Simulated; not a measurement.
## Run report: BaTiO3, single-point calculation

System: BaTiO3 (Pm, 5 atoms in the cell).
Method: DFT, PBE, plane waves, PAW, Ueff = 4 eV on Ti d, spin-polarised.

The structure derives from an entry of the Crystallography Open Database. Some settings of this run were made unusual or wrong on purpose. Figures and captions count atoms from 1; the log counts them from 0 in places.

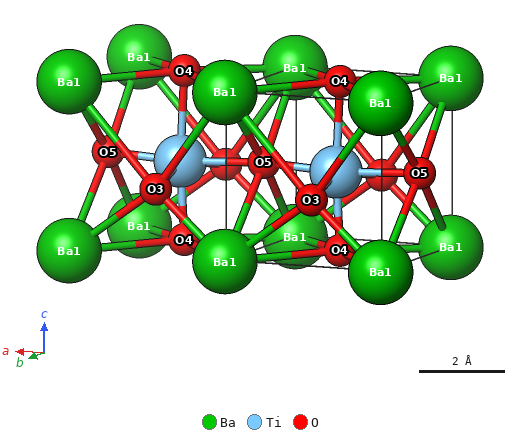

The structure as given in the input (ball-and-stick view of the cell of the calculation, set on other vectors, repeated 2 × 1 × 1, seen at an oblique angle; atoms are numbered from 1 in the order of the input). An atom can appear more than once, as a periodic image.

Outcome

- outcome: converged
- space group (tolerance 0.01 Å): Pm (6)
- electrons treated: 40
- free energy: −10155.4417 eV
- Fermi energy: 11.293 eV
- gap on the k-point mesh: 2.13 eV
- net moment of the cell: 0.00 μB
- integrated absolute moment: 0.00 μB
- pressure: 1.67 GPa
- largest force (length of the vector): 2.985 eV/Å
- hardware: 2 threads of Arm Neoverse V2, 24 GiB of memory available, shared host
- wall time: 51 s (CPU time 1.7 min)
- peak memory: 0.55 GiB

Remarks

This input holds a deliberate fault: a spin that needn't suit the system (`magnetization`). It hardly changed the energy here: the run converged to that of the sound run within 1 meV per atom. Warnings of the run: starting moments were lost or changed.

The input
```yaml
crystal:
  lattice:
    - [4.0082193262, 0.0, 0.0]
    - [0.0, 2.8732815214, 2.8859185184]
    - [0.0, -2.8732815214, 2.8859185184]
  atoms:
    - { symbol: Ba, position: [0.0, 0.0080772002, 0.0080772002] }
    - { symbol: Ti, position: [0.5, 0.5197092998, 0.5197092998] }
    - { symbol: O, position: [0.0, 0.4523015285, 0.6089168816] }
    - { symbol: O, position: [0.5, 0.4938075461, 0.9829991384] }
    - { symbol: O, position: [0.5, 0.9829991384, 0.4938075461] }
basis:
  ecutwfc: 420
kpoints:
  mp_grid: { grid: [6, 6, 6] }
hamiltonian:
  xc: pbe
  hubbard: { sites: [{ species: Ti, l: d, u_eff: 4.0 }] }
scf:
  occupations: { method: gaussian, width: 0.05 }
  max_iter: 100
output:
  forces: true
  eigenvalues: true
  stress: true
magnetization:
  spin_polarized: true
  initial_magnetization: 1
```

Launched with:
```bash
dft run input.yaml --threads 2 --pin off --max-ram 5120MiB --backend cpu --events-out ev --progress --plain --runs-dir out
```

Output
```
Ba: projections on atomic orbitals take those of the free atom [Kr 4d10] 5s2 5p6 6s2, of charge +0.00 (hamiltonian.pseudopotentials.projection_atoms); the dataset's partial waves leave at most 9.7e-6 of an orbital's norm unspanned inside its sphere
Ti: projections on atomic orbitals take those of the free atom [Ne] 3s2 3p6 3d2 4s2, of charge +0.00 (hamiltonian.pseudopotentials.projection_atoms); the dataset's partial waves leave at most 4.1e-7 of an orbital's norm unspanned inside its sphere
O: projections on atomic orbitals take those of the free atom [He] 2s2 2p4, of charge +0.00 (hamiltonian.pseudopotentials.projection_atoms); the dataset's partial waves leave at most 1.9e-8 of an orbital's norm unspanned inside its sphere
Engine: dft, aarch64-unknown-linux-gnu
Pseudopotentials: kind: paw
Pseudopotential: Ba, paw, valence charge 10, recommended cutoff 420 eV (normal), Ba.paw
Pseudopotential: Ti, paw, valence charge 12, recommended cutoff 420 eV (normal), Ti.paw
Pseudopotential: O, paw, valence charge 6, recommended cutoff 420 eV (normal), O.paw
Functional definition: PBE
  parameter kappa = 0.804
  parameter beta = 0.06672455060314922
  exchange = pbe_x(kappa = kappa, mu = beta*pi^2/3)
  correlation = pbe_c(beta = beta)
Crystal: 5 atoms, lattice volume = 66.473 Å³
Basis set: ecut = 420 eV, 1333 PW (Γ), exchange–correlation on 54×60×60 points (8 copies of the dense FFT grid, shifted against one another)
Bands: 26, of which v1, the nominal top of the filled ones, is band 20 counted from 1 (19 counted from 0)
Symmetry: 2 space group operations
Space group: Pm (ITA 6), of the structure as read, at distance tolerance 4.1e-5 Å
Magnetic group: BNS 6.18 (UNI 25), of the structure as read, at distance tolerance 4.1e-5 Å
k-points: 80 of 216 (time reversal used)
Non-local potential: Ba, projectors of the file, l = 0: 3, l = 1: 2, l = 2: 2, l = 3: 2
Non-local potential: Ti, projectors of the file, l = 0: 3, l = 1: 2, l = 2: 3, l = 3: 1
Non-local potential: O, projectors of the file, l = 0: 2, l = 1: 2, l = 2: 1
PAW form: soft (Blöchl's): semilocal exchange-correlation on the pseudo side does not see the compensation charge
PAW one-centre angular grid: Ba, 194 points (default); XC on 64 Gauss nodes
PAW one-centre angular grid: Ti, 590 points (default); XC on 64 Gauss nodes
PAW one-centre angular grid: O, 110 points (default); XC on 64 Gauss nodes
Initial density: superposition of atomic densities (chi_scale 0.1, normalization cell, long waves kept (reshape's long-wave potential 0.00 eV rms))
Starting moments: Σ|m| = 1 μB on 5 of 5 sites
Initial wavefunctions: pseudopotential atomic-orbital guess
Functional: x = pbe(κ = 0.804, μ = 0.2195149727645171), c = pbe(β = 0.06672455060314922)
SCF iter   1: F=—  HF=-10154.281140 eV  |F-HF|=—  |Δ(HF+E_count)|=         —  Δρ=3.24e-2 (↑2.18e-2 ↓3.24e-2)  dr2=2.11e0  dr2_m=6.16e-2  M=1.000 μB ∫|m|=1.000 μB  β_m=1.00  ethr=3.10e-3  ⟨swp⟩=8.0  Hψ=23057  notcnv=0
preconditioner: auto → Kerker (q_TF=auto, 2.507 Å⁻¹)  [metal: Δε(μ)=0.003 eV  Ē_g=11.996 eV  σ=0.050 eV  W_gap=0.03  n_scr=18 (ndim 8)  ℏωp=24.9 eV  f_vac=0.000  D(μ)=5.98/eV (n_scr^D=80)]
spin=Collinear: Kerker preconditioning applied to the charge; magnetization (m = ρ↑ − ρ↓) channel mixes plain (no charge-response kernel on spin).
SCF iter   2: F=—  HF=-10155.936333 eV  |F-HF|=—  |Δ(HF+E_count)|=         —  Δρ=3.52e-2 (↑3.52e-2 ↓2.61e-2)  dr2=2.84e0  dr2_m=1.95e-1  M=0.000 μB ∫|m|=0.112 μB  β_m=0.30  ethr=3.10e-3  ⟨swp⟩=2.0  Hψ=6132  notcnv=0  defer=238
Mixer restart at iter 2: flushing history
preconditioner: auto → Resta (q_TF=auto, 2.507 Å⁻¹)  ε∞=5.3  [insulator: Δε(μ)=2.625 eV  Ē_g=12.073 eV  σ=0.050 eV  W_gap=1.00  n_scr=18 (ndim 8)  ℏωp=24.9 eV  f_vac=0.000  D(μ)=0.00/eV (n_scr^D=0)  ε∞_Penn≈5.3]
spin=Collinear: Resta preconditioning applied to the charge; magnetization (m = ρ↑ − ρ↓) channel mixes plain (no charge-response kernel on spin).
SCF iter   3: F=—  HF=-10155.561516 eV  |F-HF|=—  |Δ(HF+E_count)|=   3.75e-1  Δρ=2.35e-2 (↑2.35e-2 ↓1.61e-2)  dr2=9.64e-1  dr2_m=1.00e-1  M=0.000 μB ∫|m|=0.093 μB  β_m=0.30  ethr=3.10e-3  ⟨swp⟩=3.1  Hψ=8795  notcnv=0  defer=290
SCF iter   4: F=—  HF=-10155.420113 eV  |F-HF|=—  |Δ(HF+E_count)|=   1.41e-1  Δρ=1.35e-2 (↑1.35e-2 ↓1.21e-2)  dr2=2.04e-1  dr2_m=5.20e-2  M=0.000 μB ∫|m|=0.079 μB  β_m=0.30  ethr=2.41e-3  ⟨swp⟩=2.9  Hψ=7108  notcnv=0  defer=290
SCF iter   5: F=—  HF=-10155.415076 eV  |F-HF|=—  |Δ(HF+E_count)|=   5.04e-3  Δρ=9.30e-3 (↑6.28e-3 ↓9.30e-3)  dr2=4.96e-2  dr2_m=2.73e-2  M=0.000 μB ∫|m|=0.060 μB  β_m=0.30  ethr=5.09e-4  ⟨swp⟩=2.6  Hψ=6923  notcnv=0  defer=281
SCF iter   6: F=—  HF=-10155.438825 eV  |F-HF|=—  |Δ(HF+E_count)|=   2.37e-2  Δρ=7.55e-3 (↑6.41e-3 ↓7.55e-3)  dr2=8.77e-2  dr2_m=1.42e-2  M=0.000 μB ∫|m|=0.051 μB  β_m=0.30  ethr=1.24e-4  ⟨swp⟩=2.9  Hψ=7644  notcnv=0  defer=277
SCF iter   7: F=—  HF=-10155.433817 eV  |F-HF|=—  |Δ(HF+E_count)|=   5.01e-3  Δρ=3.88e-3 (↑3.88e-3 ↓3.52e-3)  dr2=2.59e-3  dr2_m=7.55e-3  M=0.000 μB ∫|m|=0.038 μB  β_m=0.30  ethr=1.24e-4  ⟨swp⟩=2.9  Hψ=8612  notcnv=0  defer=255
SCF iter   8: F=—  HF=-10155.437503 eV  |F-HF|=—  |Δ(HF+E_count)|=   3.69e-3  Δρ=2.80e-3 (↑2.63e-3 ↓2.80e-3)  dr2=2.78e-3  dr2_m=3.98e-3  M=0.000 μB ∫|m|=0.031 μB  β_m=0.30  ethr=6.46e-6  ⟨swp⟩=2.1  Hψ=8017  notcnv=0  defer=249
Mixer restart at iter 8: flushing history
spin-set hold released at iteration 8 (site moments contracting): the magnetisation degrees of freedom join the quasi-Newton model from the next iteration; the mixer history was flushed
SCF iter   9: F=—  HF=-10155.439220 eV  |F-HF|=—  |Δ(HF+E_count)|=   1.72e-3  Δρ=2.03e-3 (↑1.77e-3 ↓2.03e-3)  dr2=3.53e-4  dr2_m=2.12e-3  M=0.000 μB ∫|m|=0.025 μB  β_m=0.55  ethr=6.46e-6  ⟨swp⟩=1.9  Hψ=5417  notcnv=0  defer=249
SCF iter  10: F=—  HF=-10155.441589 eV  |F-HF|=—  |Δ(HF+E_count)|=   2.37e-3  Δρ=8.68e-4 (↑7.60e-4 ↓8.68e-4)  dr2=1.06e-3  dr2_m=1.76e-4  M=0.000 μB ∫|m|=0.012 μB  β_m=0.52  ethr=8.82e-7  ⟨swp⟩=2.0  Hψ=7016  notcnv=0  defer=249
SCF iter  11: F=—  HF=-10155.441681 eV  |F-HF|=—  |Δ(HF+E_count)|=   9.22e-5  Δρ=1.87e-4 (↑1.87e-4 ↓1.13e-4)  dr2=1.17e-5  dr2_m=1.01e-5  M=0.000 μB ∫|m|=0.006 μB  β_m=0.76  ethr=8.82e-7  ⟨swp⟩=2.1  Hψ=7005  notcnv=0  defer=246
SCF iter  12: F=—  HF=-10155.441706 eV  |F-HF|=—  |Δ(HF+E_count)|=   2.43e-5  Δρ=8.83e-5 (↑7.47e-5 ↓8.83e-5)  dr2=9.46e-6  dr2_m=1.51e-6  M=0.000 μB ∫|m|=0.002 μB  β_m=0.70  ethr=2.93e-8  ⟨swp⟩=2.0  Hψ=6926  notcnv=0  defer=245
SCF iter  13: F=—  HF=-10155.441706 eV  |F-HF|=—  |Δ(HF+E_count)|=   7.81e-9  Δρ=3.48e-5 (↑3.10e-5 ↓3.48e-5)  dr2=7.35e-7  dr2_m=4.55e-7  M=0.000 μB ∫|m|=0.001 μB  β_m=0.81  ethr=2.37e-8  ⟨swp⟩=2.0  Hψ=6275  notcnv=0  defer=244
SCF iter  14: F=—  HF=-10155.441706 eV  |F-HF|=—  |Δ(HF+E_count)|=   3.86e-7  Δρ=1.86e-5 (↑7.14e-6 ↓1.86e-5)  dr2=1.74e-7  dr2_m=8.49e-8  M=0.000 μB ∫|m|=0.001 μB  β_m=0.90  ethr=1.84e-9  ⟨swp⟩=2.0  Hψ=6631  notcnv=0  defer=243
iter 15 did not close the SCF: its close was put off for a magnetic moment that had not settled (scf_convergence_deferred on its scf_iter line)
SCF iter  15: F=-10155.441706 eV  HF=-10155.441706 eV  |F-HF|=1.86e-8  |Δ(HF+E_count)|=   7.45e-8  Δρ=5.20e-6 (↑2.89e-6 ↓5.20e-6)  dr2=2.38e-8  dr2_m=2.84e-9  M=0.000 μB ∫|m|=0.000 μB  β_m=0.81  ethr=2.50e-10  ⟨swp⟩=12.0  Hψ=22895  notcnv=0
iter 16 did not close the SCF: its close was put off for a magnetic moment that had not settled (scf_convergence_deferred on its scf_iter line)
SCF iter  16: F=-10155.441706 eV  HF=-10155.441706 eV  |F-HF|=1.62e-9  |Δ(HF+E_count)|=   3.73e-9  Δρ=1.35e-6 (↑1.35e-6 ↓1.25e-6)  dr2=2.84e-9  dr2_m=2.52e-10  M=0.000 μB ∫|m|=0.000 μB  β_m=0.83  ethr=5.96e-11  ⟨swp⟩=2.1  Hψ=13017  notcnv=0
iter 17 did not close the SCF: its close was put off for a magnetic moment that had not settled (scf_convergence_deferred on its scf_iter line)
SCF iter  17: F=-10155.441706 eV  HF=-10155.441706 eV  |F-HF|=9.46e-10  |Δ(HF+E_count)|=  3.20e-10  Δρ=8.84e-7 (↑8.84e-7 ↓7.48e-7)  dr2=1.26e-9  dr2_m=5.04e-11  M=0.000 μB ∫|m|=0.000 μB  β_m=0.75  ethr=7.10e-12  ⟨swp⟩=1.1  Hψ=11104  notcnv=0
SCF iter  18: F=-10155.441706 eV  HF=-10155.441706 eV  |F-HF|=6.37e-11  |Δ(HF+E_count)|=  1.15e-10  Δρ=3.36e-7 (↑2.24e-7 ↓3.36e-7)  dr2=1.39e-10  dr2_m=1.72e-11  M=0.000 μB ∫|m|=0.000 μB  ethr=3.16e-12  ⟨swp⟩=1.0  Hψ=10244  notcnv=0
SCF 1 converged in 18 iterations: F = -10155.441706 eV  dr2 = 1.39e-10
  greatest PAW one-centre occupation: 0.999 electrons in one spin orbital (limit 2), on the Ti atom at site 1 (counted from 0), in its partial waves of l = 0
Bands: 50, of which v1, the nominal top of the filled ones, is band 20 counted from 1 (19 counted from 0)
Initial density: read from a saved state, or passed on in memory by an earlier SCF of this step, an earlier step, the calling program or the single point that the run made first
iter 1 solved again at ethr=9.39e-7 eV; its pass at ethr=3.10e-3 eV (dr2=3.76e-4 eV) is discarded
SCF iter   1: F=—  HF=-10155.441706 eV  |F-HF|=—  |Δ(HF+E_count)|=         —  Δρ=6.34e-7  dr2=1.71e-10  ethr=9.39e-7  ⟨swp⟩=5.5  Hψ=32177  notcnv=0  defer=4
eigensolver tolerance schedule: the retry pair's looser diagonalisation over-reported the residual by 2203504.58 of it (diagonalisation noise at an unbounded share of the residual, at the tolerance the schedule requests for it); recorded, not acted on — ethr = c·dr2/N_el stays at c = 1.0e-1
preconditioner: auto → Resta (q_TF=auto, 2.507 Å⁻¹)  ε∞=2.6  [insulator: Δε(μ)=2.132 eV  Ē_g=20.126 eV  σ=0.050 eV  W_gap=1.00  n_scr=18 (ndim 8)  ℏωp=25.8 eV  f_vac=0.000  D(μ)=0.00/eV (n_scr^D=0)  ε∞_Penn≈2.6]
SCF iter   2: F=-10155.441706 eV  HF=-10155.441706 eV  |F-HF|=2.18e-11  |Δ(HF+E_count)|=   9.30e-8  Δρ=2.95e-7  dr2=6.13e-11  ethr=1.00e-12  ⟨swp⟩=4.6  Hψ=9166  notcnv=0
SCF 2 converged in 2 iterations: F = -10155.441706 eV  dr2 = 6.13e-11
an SCF without moments, with the run's symmetry operations kept, reached no lower state that the run goes on to. This is no proof of a minimum. Whole fillings of corrected shells: none was tried
WARN: the starting moments were not kept: the SCF closed with an absolute magnetisation of 4.8e-6 μB, where they sum to 1 μB in size (5 sites). That is at most 0.1 of that sum. Measured as dr2_m measures the in/out step, that magnetisation stands 7.8e-12 eV from none, at or under the dr2_threshold of 1.0e-7 eV: it is no larger than a step whose dr2_m would equal this threshold. The system may hold no moment; this SCF shows only that its start led to no more than that. To try another start: raise the starting moments (crystal.atoms[].spin, magnetization.per_species, magnetization.initial_magnetization, or on a non-collinear deck that types none of these the spinor_matrix: blocks that start its atoms; where the total moment is fixed, keep their sum and leave initial_magnetization as it is; typed ones take the place of any that the run laid by itself, positive ones on a crystal's lanthanoids without a Hubbard term where scf.initial_density.shell_occupations: [] is typed) or, if the notice of its spin-set hold's release reads "site moments contracting" or "site moments show no strong build", lengthen the hold (scf.mixing.spin_hold: { on: { confirm: 4 } }). Each may lead to a state that holds a moment. A second SCF, from the converged charge density, with the starting moments and any scf.initial_density.shell_occupations laid on it anew, would have followed, and was not run: the deck does not ask for one (magnetization.retry_lost_moments is false, the default). To let it run, set magnetization.retry_lost_moments: true and run the deck again, where that key's refused combinations let it; where memory then withholds it, that run's warning says so.
SCF converged after 18 iterations
Magnetization: 0.0000 μB (20.0000 up, 20.0000 down)
Absolute magnetization: 0.0000 μB (∫|ρ↑−ρ↓|, with the PAW one-centre terms)
Spin contamination: 0.0000 ħ² per cell (⟨S²⟩ above its minimum at these occupations)
Per-site moments (μB) at R_I (Å): [(3.102560802540136e-8, 1.0010421131207212), (1.1212276318750015e-6, 0.7792851097241007), (-1.3451560449730806e-6, 0.8476763113902915), (-8.355393979250275e-7, 0.7792851097241007), (-1.8220511138705292e-8, 0.7792851097241007)]
Free energy (F): -10155.441706 eV
Harris-Foulkes:  -10155.441706 eV  (|F-HF|=6.37e-11)
Internal energy: -10155.441706 eV  (E = F + TS)
E sigma→0 (E₀):  -10155.441706 eV
Fermi energy:    11.293270 eV
--- Per-component energies (eV) ---
  E_band       = -161.441916
  E_kinetic    = 968.478086
  E_local      = -2154.456938  (includes V_loc(G=0)·N_el)
  E_nonlocal   = 202.661871
  E_hartree    = 836.527123
  E_xc         = -491.241388
  E_vxc        = -545.792384  (∫ρ·V_xc dr)
  E_hubbard    = 3.350565  (on-site DFT+U / exact-exchange correction)
  E_vhub       = 2.332247  (the Hubbard potential's part of the band-sum identity)
  E_paw        = -6743.759382  (= ΣΔE_a)
  E_vpaw       = -307.726493  (= ΣTr[D̂ρ^β])
  E_aug_tail   = 0.007384  (compensation charges beyond the density's cutoff)
  E_ewald      = -2777.009027
  E_smearing   = -0.000000  (= −TS)
  E_closure    = 0.000000  (closes the sum)
  Σ components = -10155.441706   (vs F -10155.441706, Δ=0.00e0)
--- Forces (eV/Å), atoms counted from 1 ---
  atom   1  Ba     0.00000000    -0.63468571    -0.02155057
  atom   2  Ti     0.00000000    -0.71992944     0.28945204
  atom   3  O      0.00000000     2.78658088    -1.07103149
  atom   4  O      0.00000000    -1.17260201     1.35821903
  atom   5  O      0.00000000    -0.25936080    -0.55508313
  max |Σ_I F_I| component: 5.87e-6 eV/Å
--- Stress (GPa, compression-positive) ---
        1.802520       0.000000       0.000000
        0.000000       2.993974      -0.190617
        0.000000      -0.190617       0.208477
  P = ⅓ Tr σ = 1.6683 GPa (16.683 kbar)
--- Band table (eV; the first three rows and the last of 160) ---
  k-point 0 ↑: bands = ["-47.7180", "-23.9227", "-23.8908", "-23.8680", "-14.7018", "-6.8747", "-6.1939", "-5.9007", "0.0681", "0.1226", "0.1610", "7.2396", "7.5057", "7.6647", "8.4981", "8.6613", "8.8413", "9.2936", "9.5038", "9.7807", "12.3591", "12.6613", "13.2180", "13.7817", "13.9421", "14.9807"]
  k-point 1 ↑: bands = ["-47.7179", "-23.9295", "-23.8922", "-23.8676", "-14.6770", "-6.8951", "-6.2079", "-5.8665", "0.0893", "0.1628", "0.2567", "7.1568", "7.1662", "7.5434", "8.3125", "8.4982", "8.6711", "8.9985", "9.3262", "9.6825", "12.5269", "12.8558", "13.3595", "13.9491", "14.4034", "15.3941"]
  k-point 2 ↑: bands = ["-47.7173", "-23.9445", "-23.8935", "-23.8669", "-14.6265", "-6.9883", "-6.1826", "-5.7886", "0.1462", "0.2461", "0.4324", "6.4148", "6.9898", "7.3628", "8.0448", "8.2387", "8.2395", "8.5286", "9.1576", "9.5206", "12.7247", "13.3815", "13.7329", "13.9693", "15.2033", "16.3769"]
  k-point 79 ↓: bands = ["-47.7162", "-23.9529", "-23.9212", "-23.9002", "-14.4573", "-6.1445", "-6.1152", "-5.9638", "-0.5367", "-0.5076", "-0.2694", "5.4497", "6.3021", "6.7623", "7.7596", "7.7749", "8.1290", "9.6730", "9.8323", "10.2274", "13.8185", "14.0292", "14.1330", "15.5808", "16.4159", "16.6147"]
Occupation matrices written to [file]
```
